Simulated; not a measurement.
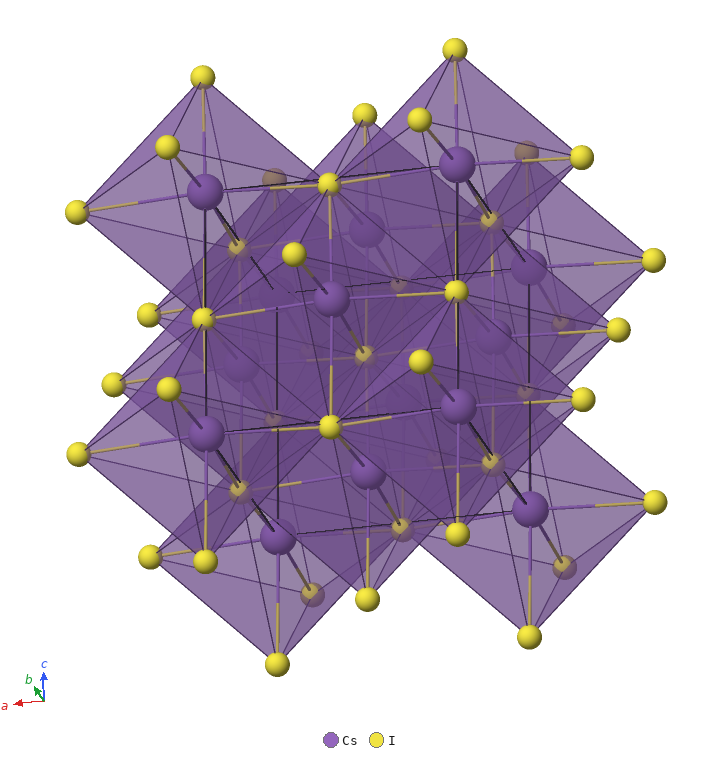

View from a general direction, drawn as a polyhedral model. The box is the drawn cell (a repeat of the simulation cell); atoms on or close to its faces, edges and corners are drawn wherever they repeat. Some atoms of the next cells are drawn as well.

Lattice parameters: a = 7.878 Å, b = 7.980 Å, c = 7.904 Å, α = 88.87°, β = 89.86°, γ = 89.63°.

The bonds drawn are Cs–I up to 4.75 Å (cut-off distances).

The composition is CsI.

> Give the coordination environment of Cs.

Six I in a distorted octahedral arrangement at about 3.8 to 4.1 Å.

> What does the coordination shell of I look like?

Each I has six Cs in a distorted octahedral arrangement at about 3.8 to 4.1 Å.

> What kind of network do the bonds form?

The bonds build a three-dimensional framework.

> Which ideal structure underlies this cell?

It is a distorted form of a face-centred cubic structure, space group Fm-3m (No. 225) within 0.45 Å: rock salt (NaCl type).

> Describe the polyhedral units and how they are joined.

The polyhedra are CsI6 octahedra; they share corners and edges.

The model was built from a structure listed in the Materials Project. The cell was then strained or its atoms displaced on purpose. It was run through an electronic-structure code as a DFT input.

Cost: the PBEsol single point behind this (2 atoms in its input) needed 54 s (wall time) on one thread (processor not recorded). Command: `dft run input.yaml --threads 1 --pin off --max-ram 1331MiB --backend cpu --events-out ev --progress --plain --runs-dir out`. The program was a development build.
